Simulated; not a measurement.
**Al16N15O (cell with a defect): density, localisation and related maps**

The calculation's input:

```
crystal:
  lattice:
    - [-4.4031742015, -4.4031742015, 4.4031742015]
    - [4.4031742015, -4.4031742015, -4.4031742015]
    - [4.4031742015, 4.4031742015, 4.4031742015]
  atoms:
    - { symbol: Al, position: [0.25, 0.0, 0.75], spin: 0.2 }
    - { symbol: Al, position: [0.0, 0.0, 0.0] }
    - { symbol: Al, position: [0.5, 0.75, 0.75], spin: 0.2 }
    - { symbol: Al, position: [0.25, 0.75, 0.0], spin: 0.2 }
    - { symbol: Al, position: [0.0, 0.75, 0.25] }
    - { symbol: Al, position: [0.75, 0.0, 0.25] }
    - { symbol: Al, position: [0.5, 0.0, 0.5] }
    - { symbol: Al, position: [0.0, 0.25, 0.75] }
    - { symbol: Al, position: [0.75, 0.5, 0.75] }
    - { symbol: Al, position: [0.5, 0.5, 0.0] }
    - { symbol: Al, position: [0.25, 0.5, 0.25] }
    - { symbol: Al, position: [0.0, 0.5, 0.5], spin: 0.2 }
    - { symbol: Al, position: [0.75, 0.75, 0.5] }
    - { symbol: Al, position: [0.75, 0.25, 0.0] }
    - { symbol: Al, position: [0.5, 0.25, 0.25] }
    - { symbol: Al, position: [0.25, 0.25, 0.5] }
    - { symbol: O, position: [0.25, 0.75, 0.75], spin: 0.2 }
    - { symbol: "N", position: [0.0, 0.75, 0.0] }
    - { symbol: "N", position: [0.5, 0.5, 0.75] }
    - { symbol: "N", position: [0.25, 0.5, 0.0] }
    - { symbol: "N", position: [0.0, 0.5, 0.25] }
    - { symbol: "N", position: [0.75, 0.75, 0.25] }
    - { symbol: "N", position: [0.5, 0.75, 0.5] }
    - { symbol: "N", position: [0.0, 0.0, 0.75] }
    - { symbol: "N", position: [0.75, 0.25, 0.75] }
    - { symbol: "N", position: [0.5, 0.25, 0.0] }
    - { symbol: "N", position: [0.25, 0.25, 0.25] }
    - { symbol: "N", position: [0.0, 0.25, 0.5] }
    - { symbol: "N", position: [0.75, 0.5, 0.5] }
    - { symbol: "N", position: [0.75, 0.0, 0.0] }
    - { symbol: "N", position: [0.5, 0.0, 0.25] }
    - { symbol: "N", position: [0.25, 0.0, 0.5] }
  host:
    lattice:
      - [0.0, 2.2015871008, 2.2015871008]
      - [2.2015871008, 0.0, 2.2015871008]
      - [2.2015871008, 2.2015871008, 0.0]
    atoms:
      - { symbol: Al, position: [0.0, 0.0, 0.0] }
      - { symbol: "N", position: [0.75, 0.75, 0.75] }
basis:
  ecutwfc: 420
  xc_grid: 2
kpoints:
  mp_grid: { grid: [2, 2, 2], shift: [0.5, 0.5, 0.5] }
hamiltonian:
  xc: pbe
scf:
  occupations: { method: gaussian, width: 0.01 }
output:
  forces: true
  stress: false
  eigenvalues: true
  populations: true
  charged_corrections:
    defect_position: [0.25, 0.75, 0.75]
    epsilon: [[8.6591, 0.0, 0.0], [0.0, 8.6591, 0.0], [0.0, 0.0, 8.6591]]
  write_density: true
  write_potential: true
  elf: true
  volumetric_format: npy
magnetization:
  spin_polarized: true
relax:
  adjacent_minimum: "off"
  f_tol: 0.025
  max_steps: 45
```

Run with:

```sh
dft run input.yaml --threads 4 --pin off --max-ram 6144MiB --backend cpu --events-out ev --progress --plain --runs-dir out
```

The fields are those of the relaxed geometry.

Spin-polarised.

Computed with DFT PBE, scalar-relativistic, plane waves, PAW.

The density is the valence pseudo-density of a PAW calculation; it isn't the true density close to the nuclei.

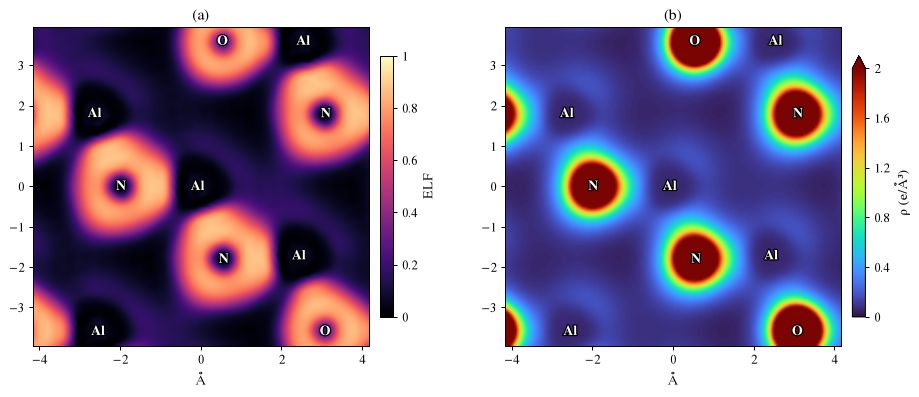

Figure 1. (a) ELF; (b) valence electron density on the (010) plane of the calculation cell.

Read the bonding off the picture.

Answer.
- The plane passes through Al, O and N nuclei.
- Al–N (1.88 Å): ρ is about 0.7 e/Å³ halfway; the ELF peaks at about 0.90 between the atoms.
- Al–O (1.99 Å): ρ at the midpoint is about 0.49 e/Å³; the ELF peaks at about 0.85 in the valence shell of O, 0.7 Å from its nucleus, and is about 0.80 at the midpoint.
- Between the atoms the lowest density in this plane is 0.04 e/Å³.

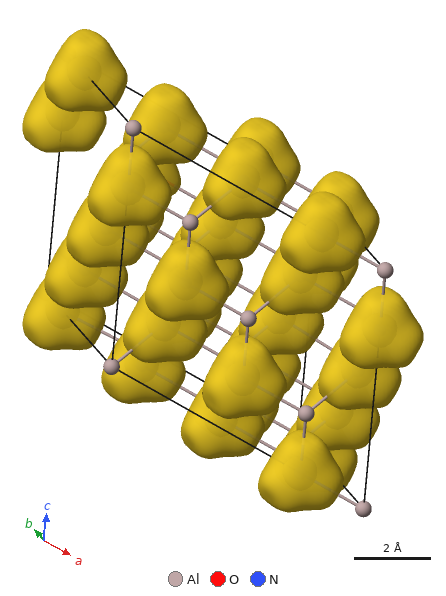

Figure 2. Isosurface of the ELF at 0.7 (yellow), seen slightly off an axis. Core shells and regions of very low density are left out. Sticks mark near contacts.

Identify the bonds, lone pairs and shells in this picture.

Answer. The ELF exceeds this value in 15 regions on N in which the atom's valence shell and bonds are merged and one region on O in which the atom's valence shell and bonds are merged, counted in one cell of 32 atoms. Regions shared between cells count once.

Does the calculation give a band gap?

Answer. It has no gap at the Fermi level in this calculation.

Timing: the PBE relaxation behind this (32 atoms in its input) needed 53 s of wall time on 4 threads (processor not recorded). The program was a development build.
